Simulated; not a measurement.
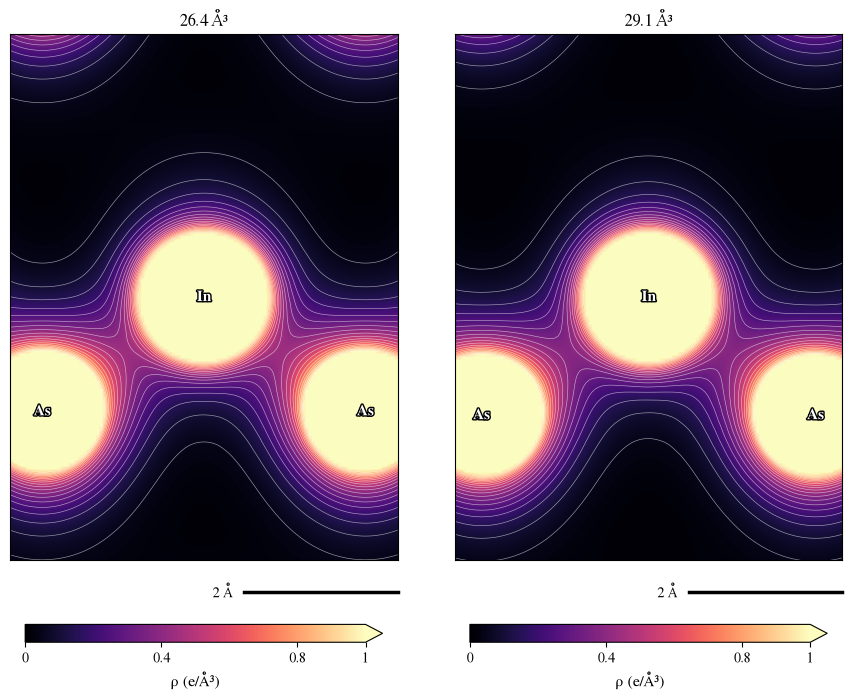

InAs. The valence pseudo-density of cells scaled evenly to different volumes (given per atom above each panel), on the (11̄0) plane of each (indices in the axes of the cell below), at one length scale and on one colour scale.

Level of theory: Kohn-Sham DFT of a periodic cell, PBE, built-in PAW small core.

The largest cell:

```xyz
2
Lattice="0.0000 3.0772 3.0772 3.0772 0.0000 3.0772 3.0772 3.0772 0.0000" Properties=species:S:1:pos:R:3 pbc="T T T"
In    0.0000    0.0000    0.0000
As    4.6158    4.6158    4.6158
```

| volume (Å³/atom) | In–As contact in the plane (Å) | ρ at its midpoint (e/Å³) | pressure (GPa) | 
| --- | --- | --- | --- |
| 26.39 | 2.578 | 0.443 | 7.3 | 
| 26.94 | 2.596 | ? | ? | 
| 29.14 | 2.665 | 0.389 | 0.8 | 

**Estimate the missing row, and compare with the calculation.**

Over the known rows ln ρ falls by 1.49 per Å of In–As distance (the line through the two), which gives 0.431 e/Å³ at 2.596 Å; the calculation gives 0.432 e/Å³. For the pressure, a straight line in volume between the neighbouring rows gives 6.0 GPa; the calculation gives 5.7.

Cost: 3 timed runs behind this (PBE single point; inputs of 2 atoms) took 1.9 to 2.2 s of wall time each, on 2 threads of Arm Neoverse V1. Launch command: `dft run input.yaml --threads 2 --pin off --max-ram 5120MiB --backend cpu --events-out ev --progress --plain --runs-dir out`. The hosts were shared, and the program was a development build.
